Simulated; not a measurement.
AlAs (space group F-43m, No. 216). Coordinates: a calculation's input that goes back to an entry of the Crystallography Open Database (an earlier step may have relaxed or displaced it).

```
Al As
1.0
     5.67785    0.00000    0.00000
     0.00000    5.67785    0.00000
     0.00000    0.00000    5.67785
Al As
4 4
Direct
  0.00000 0.00000 0.00000
  0.00000 0.50000 0.50000
  0.50000 0.00000 0.50000
  0.50000 0.50000 0.00000
  0.25000 0.25000 0.75000
  0.25000 0.75000 0.25000
  0.75000 0.25000 0.25000
  0.75000 0.75000 0.75000
```

Describe the stacking along [111], with columns A (0, 0), B (1/3, 2/3), C (2/3, 1/3) of the hexagonal mesh spanned by (a − b)/2 and (b − c)/2.

Al(A) – As(B) – Al(B) – As(C) – Al(C) – As(A) (six layers in 9.83 Å).

As layers alone: BCA, the cubic close-packed type.

Al: three tetrahedral sites, counted in one hexagonal cell.

Polytype symbol 3C, the symbol of a tetrahedral polytype (number of double layers in the repeat and lattice).

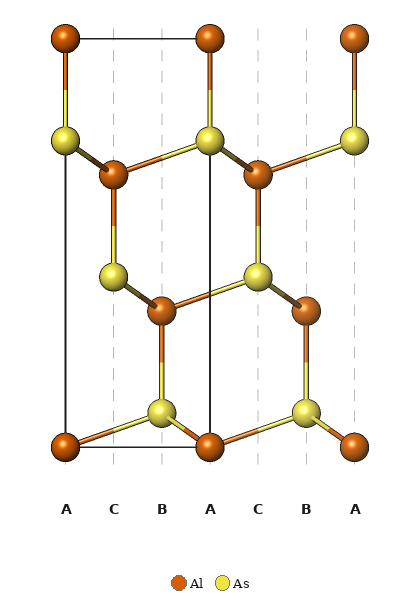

The picture looks along a close-packed row of the hexagonal mesh; [111] points upwards. The dashed lines mark the three columns A (0, 0), B (1/3, 2/3) and C (2/3, 1/3). The box is the hexagonal cell of the face-centred cubic lattice. The sequence starts with the first layer at or above the cell's origin.

Time and hardware: the HSE06 single point behind this (2 atoms in its input) took 26 s of wall time on 4 threads (processor not recorded). The command was `dft run input.yaml --threads 4 --pin off --max-ram 3686MiB --backend cpu --events-out ev --progress --plain --runs-dir out`. The program was a development build.
